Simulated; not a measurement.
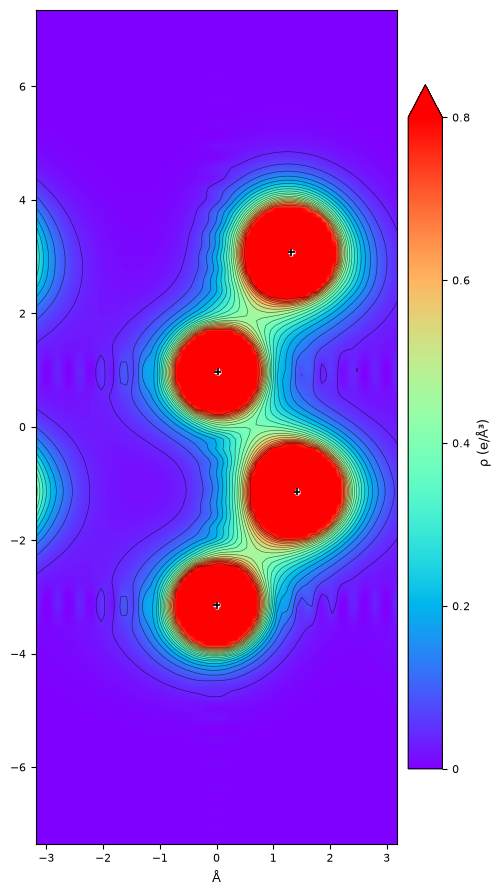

The valence charge density (pseudo) on a plane through atoms (crosses mark nuclei in the plane).

Method: DFT PBE+D3(BJ), scalar-relativistic, plane waves, PAW.

Candidates:
A. GaAs (slab), a = 8.03 Å, b = 5.68 Å, c = 25.10 Å, α = 90.00°, β = 90.00°, γ = 90.00°. Not relaxed (largest force 1.5 eV/Å).
B. Hf4S8O (cell with a defect), a = 6.80 Å, b = 6.80 Å, c = 7.21 Å, α = 105.36°, β = 105.36°, γ = 116.00°. 
C. HfS2, a = 3.61 Å, b = 3.61 Å, c = 5.77 Å, α = 90.00°, β = 90.00°, γ = 120.00°. Space group P-3m1; a cell that goes back to a database of computed crystals (as listed there, or changed since), not necessarily the ambient phase.

**Which system is this?**

Candidate A: GaAs on the (100) plane of the calculation cell, a cut from vacuum to vacuum, which holds Ga and As. Ga–As (2.46 Å): ρ is about 0.48 e/Å³ halfway. Ga–As (2.53 Å): ρ is about 0.42 e/Å³ halfway.

Time and hardware: 3 timed runs behind this (inputs of 3 to 16 atoms) needed 7.5 s to 2.5 min of wall time each, on 1 to 4 threads of AMD EPYC 9R45 (Zen 5) or Arm Neoverse V2. The hosts were shared, and the program was a development build.
